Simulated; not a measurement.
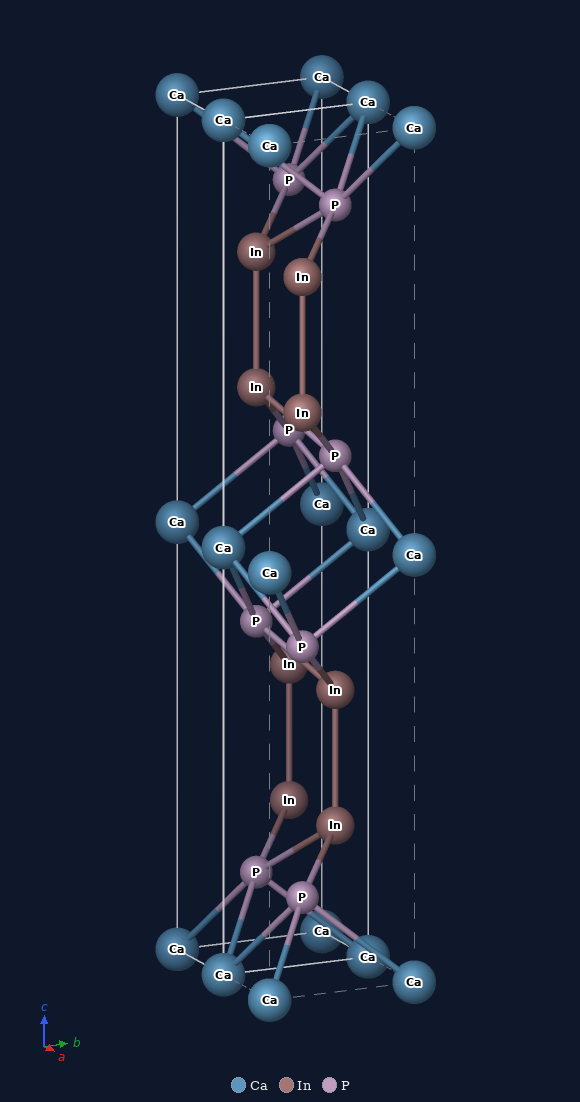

Ball-and-stick representation of a periodic structure, projected slightly off an axis. The solid frame is a single conventional unit cell within a 2×1×1 block.

Explain the picture.

The formula is CaIn₂P₂. It is primitive hexagonal, space group P6_3/mmc (No. 194). One cell contains 2 Ca, 4 In, 4 P, 10 atoms in all. Around each Ca lie six P in an octahedral arrangement. Each In atom has three P and one In in a distorted tetrahedral arrangement around it. P bonds to three Ca and three In in a distorted octahedral arrangement. With all bonds counted the structure is a three-dimensional framework. Leaving out the bonds to Ca, what remains is InP layers parallel to (001).

The model is a measured structure from the Crystallography Open Database, scaled to 99.9 % of the listed volume; its atoms and cell weren't optimised. It was the input of a calculation with the program.

The run behind this (10 atoms in its input) took 72 s (wall time) on one thread (processor not recorded). The program was a development build.
